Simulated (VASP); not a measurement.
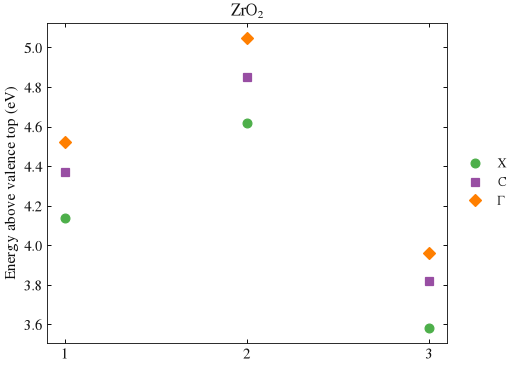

Lowest conduction level at each named k point, counted from the valence-band top at Γ, by several methods on one cell of monoclinic ZrO$_{2}$, space group P2_1/c (No. 14), 12 atoms in the cell; a = 5.13 Å, b = 5.22 Å, c = 5.29 Å, α = 90.00°, β = 99.54°, γ = 90.00°. All runs are without spin-orbit coupling and carry no moments. In reduced coordinates of the cell that was run, X is (−0.5, 0, 0) and C is (−0.5, 0, 0.5).

Question: Which column is which method? They are r2SCAN, TB-mBJ and PBEsol.

Answer: 1 is r2SCAN; 2 is TB-mBJ; 3 is PBEsol.

| method | program | X (eV) | C (eV) | Γ (eV) |
| --- | --- | --- | --- | --- |
| PBEsol | VASP | 3.58 | 3.82 | 3.96 |
| r2SCAN | VASP | 4.14 | 4.37 | 4.52 |
| TB-mBJ | VASP | 4.62 | 4.85 | 5.05 |

Question: Does TB-mBJ shift these levels rigidly from PBEsol?

Answer: The shifts are +1.04 eV at X, +1.03 eV at C and +1.09 eV at Γ, and at points that aren't plotted +0.94 eV (Z), +0.96 eV (A), +0.99 eV (Y), +0.94 eV (D) and +1.07 eV (E): over the named points that both runs hold, a spread of 0.15 eV on a mean of 1.01 eV, so one shift describes them well.

Settings. PBEsol: VASP PAW PBE potentials, release 64 (Zr_sv, O), 4×4×4 k mesh, 520 eV cutoff, Gaussian smearing of 0.02 eV (VASP). r2SCAN: VASP PAW PBE potentials, release 64 (Zr_sv, O), 4×4×4 k mesh, 520 eV cutoff, Gaussian smearing of 0.02 eV (VASP 6.6.1). TB-mBJ: VASP PAW PBE potentials, release 64 (Zr_sv, O), 4×4×4 k mesh, 520 eV cutoff, Gaussian smearing of 0.02 eV (VASP).

The PAW data sets were made with another functional. The cell was derived from a database entry in an earlier step, so it needn't be the measured one. LDA, GGA and most meta-GGA functionals understate gaps. TB-mBJ: this is a model potential built to give gaps, with no total energy. In reduced coordinates of the cell that was run, Z is (0, 0.5, 0), A is (−0.5, 0.5, 0), Y is (0, 0, 0.5), D is (0, 0.5, 0.5) and E is (−0.5, 0.5, 0.5).

Wall time of the runs with 12 atoms in the input: PBEsol band structure, 17 min; r2SCAN band structure, 45 min; TB-mBJ band structure, 45 min. They ran on one MPI rank of Intel Xeon Platinum 8488C (Sapphire Rapids). Launch command: `mpirun -np 1 vasp_std > vasp.out`. Each time covers all that its run computed. The hosts were shared, so the times are rough.
